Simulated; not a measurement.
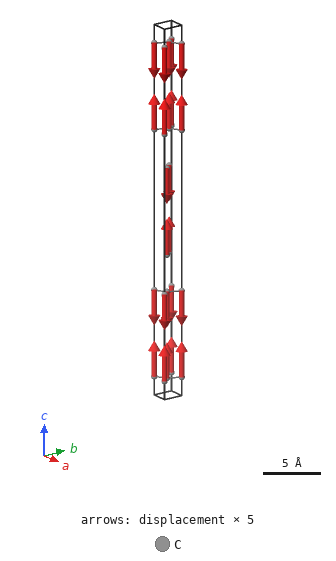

A relaxation of a crystal of C (set up in R-3m). The starting structure is drawn; red arrows show the displacements (the part carried along by the change of the cell is left out), 5 times their true length.

The picture is a ball-and-stick view of the conventional cell (3 times the calculation's cell), seen slightly off an axis. Lengths and directions refer to the drawn axes.

These are results of an electronic-structure code, DFT PBE+D3(BJ), scalar-relativistic, plane waves, PAW, not measurements. Set-up: plane-wave cutoff 420 eV; k-point mesh 18 × 18 × 18; occupations gaussian; smearing width 0.1 eV; no spin polarisation; cell and atoms relaxed; force threshold 0.005 eV/Å; at most 80 steps.

Question: Describe the change and its energy.

Answer: The largest moves relative to the cell, 0.65 Å, are those of C atoms. The drawn cell changes as follows: a = b 2.460 → 2.465 Å (+0.2 %), c 33.450 → 20.804 Å (−37.8 %); the volume changes by −37.6 %. The space group stays R-3m (No. 166). Over 18 accepted moves (24 points after the start) the energy falls by 97.8 meV per cell of the calculation. The largest force component goes from 0.19 to 0.00015 eV/Å. The pressure goes from 1.14 to −0.02 GPa. The line search rejected the trial step at point 17 of the run, counted from 0. The SCF was repeated 5 times at an unchanged geometry on a basis and grid sized afresh for the cell, which shifted the energy by 8.1 meV per cell of the calculation at most. Cost: 5.3 min on 2 threads of Arm Neoverse V2, with other jobs on the host, peak memory 0.67 GiB.
